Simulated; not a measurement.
**What a change does: single-point calculation on TiSi₂**

System: TiSi₂ (Cmcm, 6 atoms in the cell).
Method of run 1: DFT PBE, scalar-relativistic, plane waves, PAW, no spin polarisation.

The structure derives from a Materials Project entry. Text and figures count atoms from 1; the logs count them from 0 in places.

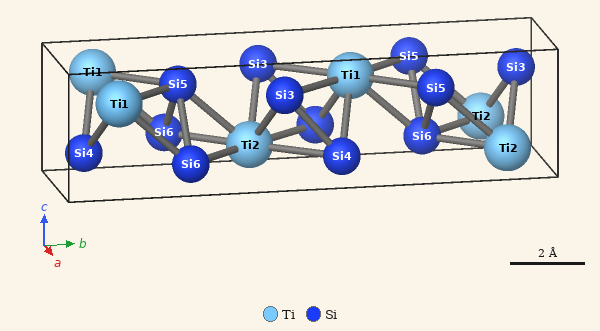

**Figure 1.** The structure as given in the input (ball-and-stick view of the cell 2 times as large as that of the calculation, set on its symmetry axes, seen slightly off an axis; atoms are numbered from 1 in the order of the input).

**The input, run 1**
```yaml
crystal:
  lattice:
    - [1.765105025, -6.759281535, 0.0]
    - [1.765105025, 6.759281535, 0.0]
    - [0.0, 0.0, 3.56517397]
  atoms:
    - { symbol: Ti, position: [0.89688192, 0.10311808, 0.75] }
    - { symbol: Ti, position: [0.10311808, 0.89688192, 0.25] }
    - { symbol: Si, position: [0.55825145, 0.44174855, 0.75] }
    - { symbol: Si, position: [0.44174855, 0.55825145, 0.25] }
    - { symbol: Si, position: [0.24968518, 0.75031482, 0.75] }
    - { symbol: Si, position: [0.75031482, 0.24968518, 0.25] }
basis:
  ecutwfc: 420
kpoints:
  mp_grid: { grid: [10, 10, 10] }
hamiltonian:
  xc: pbe
scf:
  occupations: { method: gaussian, width: 0.1 }
output:
  forces: true
  stress: true
  eigenvalues: true
  populations: true
```

Launched with:
```bash
dft run input.yaml --threads 1 --pin off --max-ram 2560MiB --backend cpu --events-out ev --progress --plain --runs-dir out
```

Hardware: 1 thread of Arm Neoverse V1, 24 GiB of memory available, shared host.

**Output, shortened to warnings, some set-up lines, iterations and results (run 1)**
```
Basis set: ecut = 420 eV, 1669 PW (Γ), exchange–correlation on 96×96×48 points (8 copies of the dense FFT grid, shifted against one another)
Symmetry: 8 space group operations
k-points: 186 of 1000
Initial density: superposition of atomic densities (neutral atoms: chi_scale 0, normalization atom), corrected by the library's trained network
[...]
SCF iter   1: F=—  HF=-7545.968841 eV  |F-HF|=—  |Δ(HF+E_count)|=         —  Δρ=5.84e-3  dr2=4.41e-2  ethr=1.77e-3  ⟨swp⟩=6.0  Hψ=23891  notcnv=0
SCF iter   2: F=—  HF=-7545.963968 eV  |F-HF|=—  |Δ(HF+E_count)|=   4.87e-3  Δρ=2.37e-3  dr2=7.59e-3  ethr=1.10e-4  ⟨swp⟩=1.3  Hψ=6421  notcnv=0  defer=2
SCF iter   3: F=—  HF=-7545.963387 eV  |F-HF|=—  |Δ(HF+E_count)|=   5.81e-4  Δρ=6.07e-4  dr2=6.30e-4  ethr=1.90e-5  ⟨swp⟩=2.0  Hψ=5281  notcnv=0  defer=3
SCF iter   4: F=—  HF=-7545.963330 eV  |F-HF|=—  |Δ(HF+E_count)|=   5.63e-5  Δρ=1.19e-4  dr2=2.60e-5  ethr=1.58e-6  ⟨swp⟩=2.1  Hψ=5608  notcnv=0  defer=3
SCF iter   5: F=—  HF=-7545.963413 eV  |F-HF|=—  |Δ(HF+E_count)|=   8.29e-5  Δρ=2.63e-5  dr2=9.25e-7  ethr=6.50e-8  ⟨swp⟩=2.0  Hψ=6199  notcnv=0  defer=3
SCF iter   6: F=-7545.963413 eV  HF=-7545.963413 eV  |F-HF|=1.68e-8  |Δ(HF+E_count)|=   1.10e-8  Δρ=5.20e-6  dr2=3.24e-8  ethr=2.50e-10  ⟨swp⟩=8.6  Hψ=21350  notcnv=0
SCF 1 converged in 6 iterations: F = -7545.963413 eV  dr2 = 3.24e-8
SCF converged after 6 iterations
Free energy (F): -7545.963413 eV
Harris-Foulkes:  -7545.963413 eV  (|F-HF|=1.68e-8)
Internal energy: -7545.956283 eV  (E = F + TS)
E sigma→0 (E₀):  -7545.959848 eV
Entropy (-TS):   -0.007130 eV (-1.188 meV/atom)
Fermi energy:    12.952900 eV
--- Per-component energies (eV) ---
  E_band       = -223.609169
  E_kinetic    = 720.752414
  E_local      = -2069.716658  (includes V_loc(G=0)·N_el)
  E_nonlocal   = 118.711784
  E_hartree    = 900.639996
  E_xc         = -423.445917
  E_vxc        = -441.477813  (∫ρ·V_xc dr)
  E_paw        = -4147.080241  (= ΣΔE_a)
  E_vpaw       = -353.155556  (= ΣTr[D̂ρ^β])
  E_aug_tail   = 0.000284  (compensation charges beyond the density's cutoff)
  E_ewald      = -2645.817945
  E_smearing   = -0.007130  (= −TS)
  E_closure    = -0.000000  (closes the sum)
  Σ components = -7545.963413   (vs F -7545.963413, Δ=0.00e0)
--- Forces (eV/Å), atoms counted from 1 ---
  atom   1  Ti     0.00000000    -0.00365891     0.00000000
  atom   2  Ti     0.00000000     0.00365891     0.00000000
  atom   3  Si     0.00000000    -0.17751806     0.00000000
  atom   4  Si     0.00000000     0.17751806     0.00000000
  atom   5  Si     0.00000000    -0.00756658     0.00000000
  atom   6  Si     0.00000000     0.00756658     0.00000000
  max |Σ_I F_I| component: 2.78e-17 eV/Å
--- Stress (GPa, compression-positive) ---
        1.764931       0.000000       0.000000
        0.000000       1.617194       0.000000
        0.000000       0.000000       2.160997
  P = ⅓ Tr σ = 1.8477 GPa (18.477 kbar)
--- Löwdin populations: 6 sites ---
  site symbol       q [e]
     0     Ti     11.6191
     1     Ti     11.6191
     2     Si      4.1328
     3     Si      4.1328
     4     Si      4.0430
     5     Si      4.0430
  spilling = 0.010254 (of n_electrons = 40.000000)
```

Run 2 used a changed input.

**The two runs side by side**

```csv
quantity,run 1,run 2
outcome,converged,converged
free energy per atom (eV),−1257.6606,−1257.6596
"energy per atom, smearing taken to zero (eV)",−1257.6600,−1257.6588
gap on the mesh (eV),0.00,0.00
pressure (GPa),1.85,1.89
largest force (eV/Å),0.178,0.219
SCF iterations,6,6
irreducible k-points,186,52
plane waves at Γ,1669,1669
wall time (shared host),26 s,6 s
```

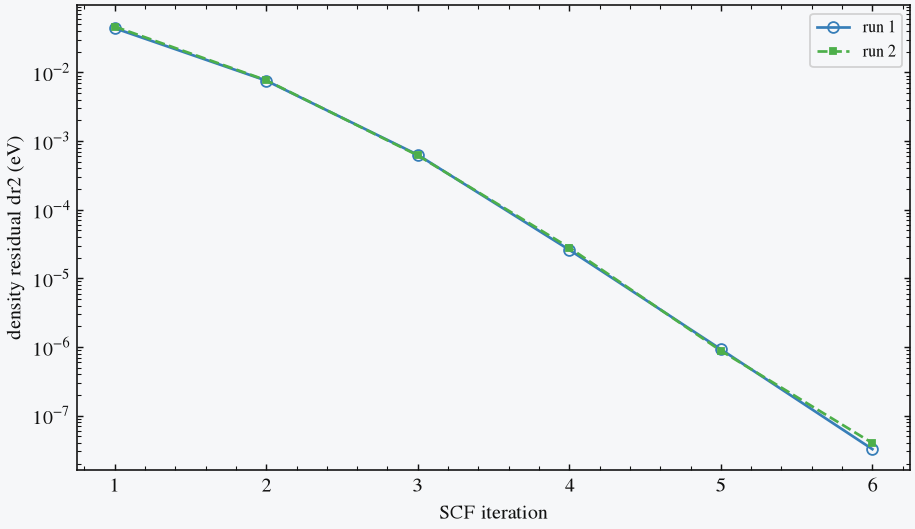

**Figure 2.** Convergence of the two runs: density residual dr2 against the SCF iteration. Run 1 takes 6 iterations in all, and run 2 takes 6.

What was changed in the input?

The change (lines with − go, lines with + come):
```diff
-  mp_grid: { grid: [10, 10, 10] }
+  mp_grid: { grid: [6, 6, 6] }
-  populations: true
```

The free energy of run 2 is 1.0 meV per atom higher, which measures how much it depends on this numerical setting. The largest force goes from 0.178 to 0.219 eV/Å. The number of SCF iterations is the same. The irreducible k-points go from 186 to 52. On the same kind of shared host run 2 took about 0.23 times as long.

**Output, shortened to warnings, some set-up lines, iterations and results (run 2)**
```
Basis set: ecut = 420 eV, 1669 PW (Γ), exchange–correlation on 96×96×48 points (8 copies of the dense FFT grid, shifted against one another)
Symmetry: 8 space group operations
k-points: 52 of 216
Initial density: superposition of atomic densities (neutral atoms: chi_scale 0, normalization atom), corrected by the library's trained network
[...]
SCF iter   1: F=—  HF=-7545.963156 eV  |F-HF|=—  |Δ(HF+E_count)|=         —  Δρ=6.06e-3  dr2=4.66e-2  ethr=1.77e-3  ⟨swp⟩=6.1  Hψ=6704  notcnv=0
SCF iter   2: F=—  HF=-7545.957971 eV  |F-HF|=—  |Δ(HF+E_count)|=   5.18e-3  Δρ=2.43e-3  dr2=7.69e-3  ethr=1.16e-4  ⟨swp⟩=1.3  Hψ=1811  notcnv=0
SCF iter   3: F=—  HF=-7545.957388 eV  |F-HF|=—  |Δ(HF+E_count)|=   5.83e-4  Δρ=6.09e-4  dr2=6.18e-4  ethr=1.92e-5  ⟨swp⟩=2.0  Hψ=1490  notcnv=0
SCF iter   4: F=—  HF=-7545.957342 eV  |F-HF|=—  |Δ(HF+E_count)|=   4.62e-5  Δρ=1.21e-4  dr2=2.80e-5  ethr=1.55e-6  ⟨swp⟩=2.0  Hψ=1531  notcnv=0
SCF iter   5: F=—  HF=-7545.957423 eV  |F-HF|=—  |Δ(HF+E_count)|=   8.08e-5  Δρ=2.61e-5  dr2=8.81e-7  ethr=6.99e-8  ⟨swp⟩=2.1  Hψ=1721  notcnv=0
SCF iter   6: F=-7545.957423 eV  HF=-7545.957423 eV  |F-HF|=2.26e-8  |Δ(HF+E_count)|=   1.45e-8  Δρ=5.70e-6  dr2=3.98e-8  ethr=2.50e-10  ⟨swp⟩=8.4  Hψ=6000  notcnv=0
SCF 1 converged in 6 iterations: F = -7545.957423 eV  dr2 = 3.98e-8
SCF converged after 6 iterations
Free energy (F): -7545.957423 eV
Harris-Foulkes:  -7545.957423 eV  (|F-HF|=2.26e-8)
Internal energy: -7545.947689 eV  (E = F + TS)
E sigma→0 (E₀):  -7545.952556 eV
Entropy (-TS):   -0.009734 eV (-1.622 meV/atom)
Fermi energy:    12.964433 eV
--- Per-component energies (eV) ---
  E_band       = -223.518794
  E_kinetic    = 720.789413
  E_local      = -2069.848093  (includes V_loc(G=0)·N_el)
  E_nonlocal   = 118.743227
  E_hartree    = 900.730053
  E_xc         = -423.450304
  E_vxc        = -441.482927  (∫ρ·V_xc dr)
  E_paw        = -4147.094323  (= ΣΔE_a)
  E_vpaw       = -353.175847  (= ΣTr[D̂ρ^β])
  E_aug_tail   = 0.000284  (compensation charges beyond the density's cutoff)
  E_ewald      = -2645.817945
  E_smearing   = -0.009734  (= −TS)
  E_closure    = 0.000000  (closes the sum)
  Σ components = -7545.957423   (vs F -7545.957423, Δ=0.00e0)
--- Forces (eV/Å), atoms counted from 1 ---
  atom   1  Ti     0.00000000    -0.03652186     0.00000000
  atom   2  Ti     0.00000000     0.03652186     0.00000000
  atom   3  Si     0.00000000    -0.21850088     0.00000000
  atom   4  Si     0.00000000     0.21850088     0.00000000
  atom   5  Si     0.00000000     0.04078919     0.00000000
  atom   6  Si     0.00000000    -0.04078919     0.00000000
  max |Σ_I F_I| component: 0.00e0 eV/Å
--- Stress (GPa, compression-positive) ---
        2.034530       0.000000       0.000000
        0.000000       1.686261       0.000000
        0.000000       0.000000       1.945995
  P = ⅓ Tr σ = 1.8889 GPa (18.889 kbar)
```
